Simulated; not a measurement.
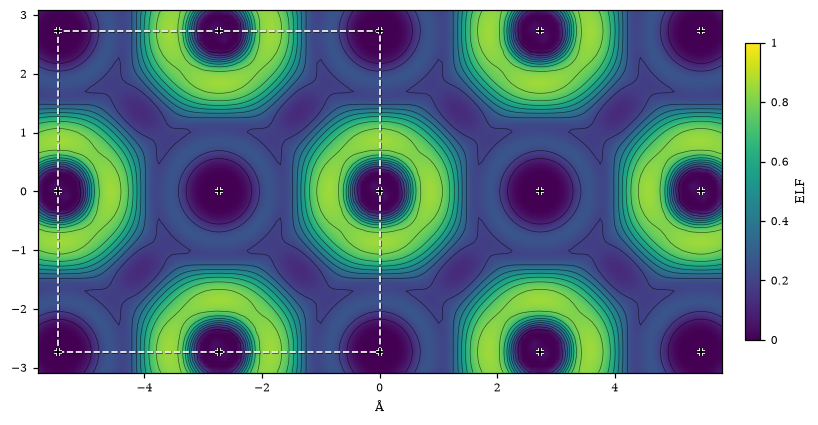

The electron localisation function on a plane through atoms (crosses mark nuclei in the plane).

These are results of DFT PBE+D3(BJ), scalar-relativistic, plane waves, PAW, not measurements.

Candidates:
A. TaN (slab), a = 6.20 Å, b = 6.20 Å, c = 20.39 Å, α = 90.00°, β = 90.00°, γ = 90.00°. Relaxed with some atoms or directions held in place (force components of up to 0.9 eV/Å remain).
B. InP, a = 5.47 Å, b = 5.47 Å, c = 5.47 Å, α = 90.00°, β = 90.00°, γ = 90.00°. Space group Fm-3m.

> Which system is this?

Candidate B: InP on the (010) plane of the conventional cell, which holds In and P. In–P (2.73 Å): the ELF peaks at about 0.85 in the valence shell of P, 0.9 Å from its nucleus, and drops to about 0.20 between the two atoms.

Time and hardware: of two timed runs behind this (inputs of 2 to 24 atoms), the shorter needed 4.3 s of wall time and the longer 57 s, on 4 threads of Arm Neoverse V1. The hosts were shared with other jobs. The program was a development build.
